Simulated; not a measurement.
Input of the run:

```yaml
crystal:
  lattice:
    - [5.56051766, 0.0, 0.0]
    - [0.0, 5.56051766, 0.0]
    - [0.0, 0.0, 5.56051766]
  atoms:
    - { symbol: "N", position: [0.05739733, 0.44260267, 0.55739733] }
    - { symbol: "N", position: [0.44260267, 0.55739733, 0.05739733] }
    - { symbol: "N", position: [0.55739733, 0.05739733, 0.44260267] }
    - { symbol: "N", position: [0.94260267, 0.94260267, 0.94260267] }
    - { symbol: "N", position: [0.94260267, 0.55739733, 0.44260267] }
    - { symbol: "N", position: [0.55739733, 0.44260267, 0.94260267] }
    - { symbol: "N", position: [0.44260267, 0.94260267, 0.55739733] }
    - { symbol: "N", position: [0.05739733, 0.05739733, 0.05739733] }
hamiltonian:
  xc: pbe
  pseudopotentials: { kind: paw }
kpoints:
  mp_grid: { grid: [5, 5, 5] }
  band_path:
    path:
      - [[0.0, 0.0, 0.0], [0.0, 0.5, 0.0], [0.5, 0.5, 0.0], [0.0, 0.0, 0.0], [0.5, 0.5, 0.5], [0.0, 0.5, 0.0]]
      - [[0.5, 0.5, 0.0], [0.5, 0.5, 0.5]]
    npoints: 10
scf:
  occupations: { method: fermi_dirac, width: 0.05 }
  n_extra_bands: 20
output:
  forces: true
  stress: true
  eigenvalues: true
  fatbands: false
```

System: N, space group Pa-3, 8 atoms in the cell.

PBE, built-in PAW, no spin polarisation, no spin-orbit coupling, 5×5×5 k mesh, 420 eV cutoff, Fermi-Dirac smearing of 0.05 eV.

What will the band structure look like? The path is Γ–X–M–Γ–R–X|M–R.

An insulator. The gap along this path is 7.28 eV, from the valence-band top at X to the conduction-band bottom at Γ; the smallest direct gap, at Γ, is only slightly larger at 7.31 eV. At Γ the top valence band lies only 0.03 eV lower. Two bands meet at the valence-band top at X: it is doubly degenerate (spin aside). The top valence band spans 0.2 eV and the lowest conduction band 0.7 eV. The direct gaps are 7.31 eV at Γ, 7.56 eV at X and 8.18 eV at R.

LDA, GGA and most meta-GGA functionals understate gaps.

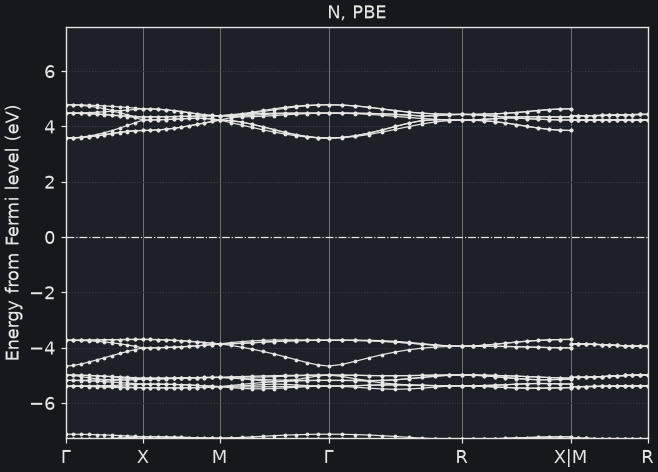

Band structure. Energies are counted from the Fermi level.

Time and hardware: the PBE band structure behind this (8 atoms in its input) needed 3.2 s on 4 threads of Intel Xeon Platinum 8259CL (Skylake/Cascade Lake), with a peak memory of 0.58 GiB. Command: `dft run input.yaml --threads 4 --pin off --max-ram 11264MiB --backend cpu --events-out ev --progress --plain --runs-dir out`. The host was shared with other jobs. The program was a development build.
